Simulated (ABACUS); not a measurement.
# Ta (Im-3m) in ABACUS: settings compared

The runs below take Ta through single point, relaxation of cell and atoms, with BLYP, PBEsol, M06-L.

Everything below comes from runs of ABACUS 3.10.1. Logs are shortened: lines on timing, memory, paths and dates and some standing lists are left out, and cuts for length are marked.

## (1) Starting point

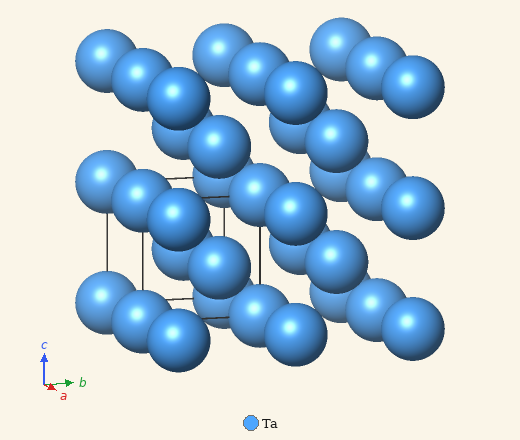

The structure, seen slightly off an axis (tantalum blue).

## (2) Single point, BLYP

INPUT reads:

```
INPUT_PARAMETERS
suffix              Ta
calculation         scf
basis_type          pw
pseudo_dir          ./
symmetry            1
dft_functional      GGA_X_B88+GGA_C_LYP
ecutwfc             58
pseudo_rcut         10
nspin               1
nbands              17
ks_solver           dav
smearing_method     fd
smearing_sigma      0.00367493
scf_thr             1e-08
scf_nmax            100
mixing_type         broyden
mixing_beta         0.7
cal_force           1
cal_stress          1
out_chg             1
kpar                4
```

STRU reads:

```
ATOMIC_SPECIES
Ta 180.9479 Ta.upf

LATTICE_CONSTANT
1.8897261246

LATTICE_VECTORS
-1.6512800000 1.6512800000 1.6512800000
1.6512800000 -1.6512800000 1.6512800000
1.6512800000 1.6512800000 -1.6512800000

ATOMIC_POSITIONS
Cartesian

Ta
0.0
1
0.0000000000 0.0000000000 0.0000000000 1 1 1
```

KPT reads:

```
K_POINTS
0
Gamma
9 9 9 0 0 0
```

Potentials or basis: PseudoDojo NC SR 0.5 PBE standard, plane waves.

Command:

```bash
$ OMP_NUM_THREADS=1 mpirun -np 4 abacus > log
```

running log:

```text
ABACUS v3.10.1

               Atomic-orbital Based Ab-initio Computation at UStc

 ------------------------------------------------------------------------------------

 READING GENERAL INFORMATION
                           global_out_dir = OUT.Ta/
                           global_in_card = INPUT
                               pseudo_dir = ./
                              orbital_dir =
                                    DSIZE = 4
                                    GSIZE = 1

 READING UNITCELL INFORMATION
                                    ntype = 1
                  lattice constant (Bohr) = 1.88973
              lattice constant (Angstrom) = 1

 READING ATOM TYPE 1
                               atom label = Ta
                      L=0, number of zeta = 1
                      L=1, number of zeta = 1
                      L=2, number of zeta = 1
             number of atom for this type = 1

                        TOTAL ATOM NUMBER = 1
CARTESIAN COORDINATES ( UNIT =       1.889726124600 Bohr ).
    atom                   x                   y                   z     mag                  vx                  vy                  vz
tauc_Ta1            0.0000000000        0.0000000000        0.0000000000  0.0000        0.0000000000        0.0000000000        0.0000000000

                          Volume (Bohr^3) = 121.54
                             Volume (A^3) = 18.0103

 Lattice vectors: (Cartesian coordinate: in unit of a_0)
             -1.65128            +1.65128            +1.65128
             +1.65128            -1.65128            +1.65128
             +1.65128            +1.65128            -1.65128
 Reciprocal vectors: (Cartesian coordinate: in unit of 2 pi/a_0)
                   +0           +0.302795           +0.302795
            +0.302795                  +0           +0.302795
            +0.302795           +0.302795                  +0
 The esolver type has been set to : ksdft_pw

                PAO radial cut off (Bohr) = 10

 Read in pseudopotential file is Ta.upf
                     pseudopotential type = NC
          exchange-correlation functional = PBE
                 nonlocal core correction = 1
                        valence electrons = 13
                                     lmax = 3
                           number of zeta = 4
                     number of projectors = 8
                           L of projector = 0
                           L of projector = 0
                           L of projector = 1
                           L of projector = 1
                           L of projector = 2
                           L of projector = 2
                           L of projector = 3
                           L of projector = 3
 XC functional updated to : GGA_X_B88+GGA_C_LYP
          exchange-correlation functional = GGA_X_B88+GGA_C_LYP
     initial pseudo atomic orbital number = 10

 SETUP THE ELECTRONS NUMBER
            electron number of element Ta = 13
      total electron number of element Ta = 13
            AUTOSET number of electrons:  = 13
                           occupied bands = 7
                                   NBANDS = 17
                                   NLOCAL = 9

%%%%%%%%%%%%%%%%%%%%%%%%%%%%%%%%%%%%%%%%%%%%%%%%%%%%%%%%%%%%%%%%%%%%%%%%%%%%%%%%%%%%%%%%%%%%%%%%%%%%%%%%%%
 Warning: the number of valence electrons in pseudopotential > 5 for Ta: [Xe] 4f14 5d3 6s2
 Pseudopotentials with additional electrons can yield (more) accurate outcomes, but may be less efficient.
 If you're confident that your chosen pseudopotential is appropriate, you can safely ignore this warning.
%%%%%%%%%%%%%%%%%%%%%%%%%%%%%%%%%%%%%%%%%%%%%%%%%%%%%%%%%%%%%%%%%%%%%%%%%%%%%%%%%%%%%%%%%%%%%%%%%%%%%%%%%%

 SETUP THE PLANE WAVE BASIS
 energy cutoff for charge/potential (unit:Ry) = 232
            fft grid for charge/potential = [ 27, 27, 27 ]
                        fft grid division = [ 1, 1, 1 ]
        big fft grid for charge/potential = [ 27, 27, 27 ]
                                     nbxx = 19683
                                     nrxx = 19683

 SETUP PLANE WAVES FOR CHARGE/POTENTIAL
                    number of plane waves = 7155
                         number of sticks = 507

 PARALLEL PW FOR CHARGE/POTENTIAL
     PROC   COLUMNS(POT)             PW
        1            507           7155
 --------------- sum -------------------
        1            507           7155
                            number of |g| = 107
                                  max |g| = 20.9042
                                  min |g| = 0

----------- Double Check Mixing Parameters Begin ------------
mixing_type: broyden
mixing_beta: 0.7
mixing_gg0: 1
[... 21 lines left out ...]
                                    ibrav = 2
                                    IBRAV = 2
                                  BRAVAIS = BODY CENTERED CUBIC
                       LATTICE CONSTANT A = 3.30256
Original cell was already a primitive cell.
                        ROTATION MATRICES = 48
              PURE POINT GROUP OPERATIONS = 48
                   SPACE GROUP OPERATIONS = 48
                              POINT GROUP = O_h
               POINT GROUP IN SPACE GROUP = O_h

 SETUP K-POINTS
                                    nspin = 1
                   Input type of k points = Monkhorst-Pack(Gamma)
                                   nkstot = 729
                       right hand lattice = 1
(for reciprocal lattice: )
                             BRAVAIS TYPE = 3
                     BRAVAIS LATTICE NAME = 03. Cubic F (face-centered)
                                    ibrav = 3
                       right hand lattice = 1
(for k-lattice: )
                             BRAVAIS TYPE = 3
                     BRAVAIS LATTICE NAME = 03. Cubic F (face-centered)
                                    ibrav = 3
                       right hand lattice = 1
                        ROTATION MATRICES = 48
                               nkstot_ibz = 35
K-POINTS REDUCTION ACCORDING TO SYMMETRY
     IBZ    DIRECT_X    DIRECT_Y    DIRECT_Z  WEIGHT  ibz2bz
       1  0.00000000  0.00000000  0.00000000  0.0014       0
       2 -0.11111111  0.11111111  0.00000000  0.0165       1
       3 -0.22222222  0.22222222  0.00000000  0.0165       2
       4 -0.33333333  0.33333333  0.00000000  0.0165       3
       5 -0.44444444  0.44444444  0.00000000  0.0165       4
       6 -0.22222222  0.11111111  0.11111111  0.0329      10
[... 22 lines left out ...]
      29 -0.44444444  0.44444444  0.22222222  0.0329     203
      30 -0.44444444  0.33333333  0.33333333  0.0329     204
[... 5 further k points ...]

                               nkstot now = 35
[... K-POINTS DIRECT COORDINATES: 35 rows ...]

           k-point number in this process = 9
       minimum distributed K point number = 8
[... stars of the k points ...]

[... K-POINTS CARTESIAN COORDINATES: 9 rows ...]

[... K-POINTS DIRECT COORDINATES: 9 rows ...]

 SETUP PLANE WAVES FOR WAVE FUNCTIONS
     energy cutoff for wavefunc (unit:Ry) = 58
              fft grid for wave functions = [ 27, 27, 27 ]
                    number of plane waves = 1433
                         number of sticks = 173

 PARALLEL PW FOR WAVE FUNCTIONS
     PROC   COLUMNS(POT)             PW
        1            173           1433
 --------------- sum -------------------
        1            173           1433

 SETUP NONLOCAL PSEUDOPOTENTIALS IN PLANE WAVE BASIS
 Ta non-local projectors:
 projector 1 L=0
 projector 2 L=0
 projector 3 L=1
 projector 4 L=1
 projector 5 L=2
 projector 6 L=2
 projector 7 L=3
 projector 8 L=3
      TOTAL NUMBER OF NONLOCAL PROJECTORS = 32

 Init Non-Local PseudoPotential table :
 Init Non-Local-Pseudopotential done.

                                     npwx = 935

 Make real space PAO into reciprocal space.
       max mesh points in Pseudopotential = 1001
     dq(describe PAO in reciprocal space) = 0.01
                                    max q = 918

 number of pseudo atomic orbitals for Ta is 4
WARNING: norm of atomic wavefunction # 3 of atomic type Ta is 0.999937, renormalized
WARNING: norm of atomic wavefunction # 4 of atomic type Ta is 0.999865, renormalized

 -------------------------------------------
 SELF-CONSISTENT
 -------------------------------------------
                                 init_chg = atomic

 PW ALGORITHM --------------- ION=   1  ELEC=   1--------------------------------
 Notice: Threshold on eigenvalues was too large.
 hsover_error=0.13 > DRHO=0.01533
 Origin diag ethr = 0.01
 New diag ethr = 0.000117923

 Density error is 0.0155302147735
                          Error Threshold = 0.000117922939374
----------------------------------------------------------
     Energy           Rydberg                 eV
----------------------------------------------------------
 E_KohnSham     -129.8742070763      -1767.0292394702
 E_Harris       -130.5487363461      -1776.2066810071
 E_Fermi        1.4176773836         19.2884903427
----------------------------------------------------------
[... 51 lines left out ...]
 Density error is 6.93380932037e-10
                          Error Threshold = 1.24906156516e-10
----------------------------------------------------------
     Energy           Rydberg                 eV
----------------------------------------------------------
 E_KohnSham     -129.8769466560      -1767.0665133643
 E_KS(sigma->0) -129.8764291837      -1767.0594727914
 E_Harris       -129.8768933135      -1767.0657876019
 E_band         -7.2901720269        -99.1878789657
 E_one_elec     -16.7939850837       -228.4938892648
 E_Hartree      14.7728972229        200.9955781997
 E_xc           -29.3070003797       -398.7421964526
 E_Ewald        -98.5478234708       -1340.8119247008
 E_entropy(-TS) -0.0010349448        -0.0140811459
 E_descf        0.0000000000         0.0000000000
 E_exx          0.0000000000         0.0000000000
 E_Fermi        1.4002736754         19.0517007452
----------------------------------------------------------

 charge density convergence is achieved
 final etot is -1767.0665134 eV
 EFERMI = 19.051700745 eV

 STATE ENERGY(eV) AND OCCUPATIONS    NSPIN == 1
 1/9 kpoint (Cartesian) = 0.0000 0.0000 0.0000 (935 pws)
       1       -48.1705     0.00274348
       2       -14.0993     0.00274348
       3       -14.0993     0.00274348
       4       -14.0993     0.00274348
       5        11.1992     0.00274348
       6        19.6226    3.01935e-08
[... 9 lines left out ...]
      16        47.1238        0.00000
[... 82 lines left out ...]
       4       -14.1351      0.0658436
       5        12.7132      0.0658436
       6        18.8887      0.0634109
[... 9 lines left out ...]
      16        43.3807        0.00000
      17        49.3300        0.00000

[... levels at 3 further k points ...]

------------------------------------------------------------------------------------------
 TOTAL-FORCE (eV/Angstrom)
------------------------------------------------------------------------------------------
                       Ta1         0.0000000000         0.0000000000         0.0000000000
------------------------------------------------------------------------------------------

----------------------------------------------------------------
 TOTAL-STRESS (KBAR)
----------------------------------------------------------------
        81.6613810507        -0.0000000000        -0.0000000000
        -0.0000000000        81.6613810507         0.0000000000
         0.0000000000         0.0000000000        81.6613810507
----------------------------------------------------------------
 TOTAL-PRESSURE: 81.661381 KBAR

 --------------------------------------------
 !FINAL_ETOT_IS -1767.0665133643237823 eV
 --------------------------------------------
```

It took 2.1 s on 4 MPI ranks of Intel Xeon Platinum 8488C (Sapphire Rapids), shared host; peak memory 0.24 GiB.

Results:

| Item | Value |
| --- | --- |
| Free energy | -1767.0665 eV |
| Pressure | 8.2 GPa |
| Band gap on the k mesh | none (metal or under the smearing width) |

Levels at points of the mesh, in eV from the Fermi level:
```csv
k point,band 2,band 3,band 4,band 5,band 6,band 7,band 8,band 9,band 10,band 11
"(0.00, 0.00, 0.00)",-33.15,-33.15,-33.15,-7.85,0.57,0.57,0.57,3.86,3.86,14.69
```

Caveat: the potentials were made for another functional, which shifts forces and pressure. The run has no spin-orbit coupling, so splittings on Ta are missing.

## (3) Single point, PBEsol

run_abacus.py reads:

```python
"""ABACUS run from a structure file: ASE reads it, the script writes STRU, KPT and INPUT."""
import re
import subprocess
from ase.io import read
from ase.units import Bohr

atoms = read("Ta.xyz")
atoms = atoms[(-atoms.numbers).argsort(kind="stable")]  # ABACUS lists atoms element by element
pseudo = {'Ta': 'Ta.upf'}
orbital = {'Ta': 'Ta_confined-atom_7au_3s2p2d2f.orb'}
magmoms = None
kmesh = [10, 10, 10]
params = {
    'suffix': 'Ta',
    'calculation': 'scf',
    'basis_type': 'lcao',
    'pseudo_dir': './',
    'orbital_dir': './',
    'symmetry': 1,
    'dft_functional': 'pbesol',
    'ecutwfc': 132,
    'pseudo_rcut': 10,
    'nspin': 1,
    'nbands': 24,
    'ks_solver': 'genelpa',
    'smearing_method': 'fd',
    'smearing_sigma': 0.00367493,
    'scf_thr': 1e-07,
    'scf_nmax': 100,
    'mixing_type': 'broyden',
    'mixing_beta': 0.7,
    'cal_force': 1,
    'cal_stress': 1,
    'out_mul': 1,
    'out_chg': 1,
}

symbols = atoms.get_chemical_symbols()
elements = list(dict.fromkeys(symbols))
lines = ["ATOMIC_SPECIES"] + [f"{e} {atoms.get_masses()[symbols.index(e)]:.4f} {pseudo[e]}" for e in elements]
if orbital:
    lines += ["", "NUMERICAL_ORBITAL"] + [orbital[e] for e in elements]
lines += ["", "LATTICE_CONSTANT", f"{1 / Bohr:.10f}", "", "LATTICE_VECTORS"]
lines += [" ".join(f"{x:.10f}" for x in v) for v in atoms.cell]
lines += ["", "ATOMIC_POSITIONS", "Direct"]
for e in elements:
    lines += ["", e, "0.0", str(symbols.count(e))]
    for i, p in enumerate(atoms.get_scaled_positions(wrap=False)):
        if symbols[i] == e:
            mag = "" if magmoms is None else " mag " + " ".join(str(x) for x in (magmoms[i] if isinstance(magmoms[i], list) else [magmoms[i]]))
            lines.append(" ".join(f"{x:.10f}" for x in p) + " 1 1 1" + mag)
open("STRU", "w").write("\n".join(lines) + "\n")
open("KPT", "w").write("K_POINTS\n0\nGamma\n%d %d %d 0 0 0\n" % tuple(kmesh))
open("INPUT", "w").write("INPUT_PARAMETERS\n" + "".join(f"{k:<20s}{v}\n" for k, v in params.items()))

done = subprocess.run(['mpirun', '-np', '4', 'abacus'])
if done.returncode:
    raise SystemExit(done.returncode)
log = open("OUT.Ta/running_scf.log").read()
print("final energy (eV):", re.findall(r"FINAL_ETOT_IS (\S+)", log))
```

Ta.xyz reads:

```xyz
1
Lattice="-1.6512800000 1.6512800000 1.6512800000 1.6512800000 -1.6512800000 1.6512800000 1.6512800000 1.6512800000 -1.6512800000" Properties=species:S:1:pos:R:3 pbc="T T T"
Ta     0.0000000000      0.0000000000      0.0000000000
```

Potentials or basis: PseudoDojo NC SR 0.5 PBE stringent, DZP LCAO (the cutoffs set its grid).

Command:

```bash
$ OMP_NUM_THREADS=1 python run_abacus.py > log
```

Run time: 5 s. Hardware: 4 MPI ranks of Intel Xeon Platinum 8488C (Sapphire Rapids), shared host; peak memory 0.44 GiB.

Results (log left out):

- Free energy: -8810.2516 eV
- Pressure: -3.9 GPa
- Band gap on the k mesh: none (metal or under the smearing width)

Levels at points of the mesh, in eV from the Fermi level:
| k point | band 9 | band 10 | band 11 | band 12 | band 13 | band 14 | band 15 | band 16 | band 17 | band 18 |
| --- | --- | --- | --- | --- | --- | --- | --- | --- | --- | --- |
| (0.00, 0.00, 0.00) | -18.82 | -18.82 | -18.82 | -7.94 | 0.69 | 0.69 | 0.69 | 3.96 | 3.96 | 14.72 |
| (0.50, 0.50, 0.00) | -18.81 | -18.80 | -18.80 | -4.40 | -1.58 | 1.60 | 3.83 | 4.87 | 7.72 | 11.63 |
| (0.50, 0.50, 0.50) | -18.77 | -18.77 | -18.77 | -3.81 | -3.81 | 6.76 | 6.76 | 6.76 | 8.62 | 8.62 |

Caveat: the atomic orbitals were generated for these runs and aren't a published set; the potentials were made for another functional, which shifts forces and pressure; the basis of atomic orbitals isn't converged, which shifts pressures, moduli and gaps. The run has no spin-orbit coupling, so splittings on Ta are missing.

[end of part 1 of 3]
